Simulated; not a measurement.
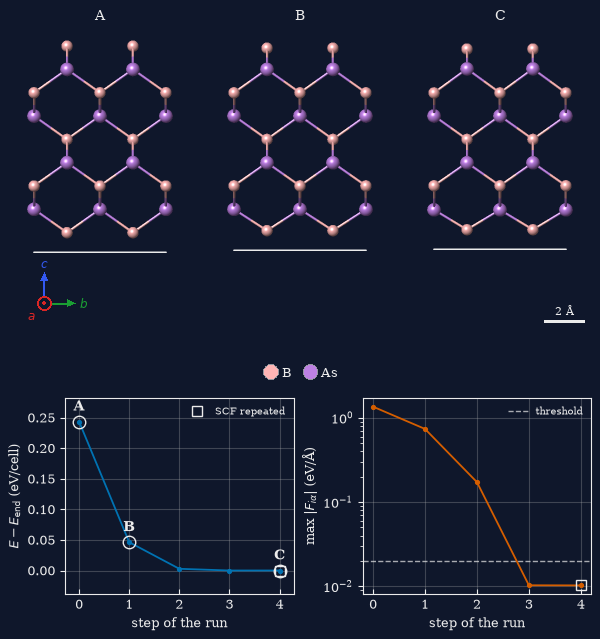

Frames of a relaxation of a slab of composition B$_{5}$As$_{4}$ (cut from the F-43m phase), marked on the history of the run. A ball-and-stick model of the 2 × 2 repeat of the cell, outlined in the plane, without the vacuum, seen along the a axis.

Case: (1 0 0) slab, atoms relaxed. The slab is the (1 0 0) face of BAs.

Theory: DFT PBEsol, scalar-relativistic, plane waves, PAW. (plane-wave cutoff 420 eV; k-point mesh 8 × 8 × 1; occupations gaussian; smearing width 0.05 eV; no spin polarisation; dipole correction; atoms relaxed in a fixed cell; force threshold 0.02 eV/Å; at most 60 steps)

Question: What happens along the run?

Answer: After 3 accepted moves (4 points after the start) the energy has fallen by 0.244 eV per cell of the calculation. Largest force component: 1.4 eV/Å at the start, 0.01 eV/Å at the end. 1 step only repeated the SCF at the same geometry. The largest moves relative to the structure's centre, 0.15 Å, are those of B atoms. By element the largest moves are B 0.15 Å, As 0.03 Å. The cell doesn't change. Near-neighbour distances that change, for instance: As–B 2.065 → 1.968 Å, As–B 2.065 → 2.086 Å, As–B 2.065 → 2.056 Å. Bond angles that change, for instance: As–B–As 109.5° → 117.8°, B–As–B 109.5° → 117.8°. Cost: 5.8 min on 1 thread of Intel(R) Xeon(R) Processor @ 2.50GHz (Skylake/Cascade Lake), on a shared host, peak memory 0.6 GiB. From step 0 to 1: B atoms move most (0.10 Å), energy −0.197 eV per cell of the calculation. From step 1 to 4: B atoms move most (0.05 Å), energy −46.3 meV per cell of the calculation.

```
step  E − E(0), meV/atom  largest force component, eV/Å                         note
   0                0.00                         1.3549                             
   1              -21.92                         0.7378                             
   2              -26.75                         0.1725                             
   3              -27.06                         0.0103                             
   4              -27.06                         0.0103  same geometry, SCF repeated
```
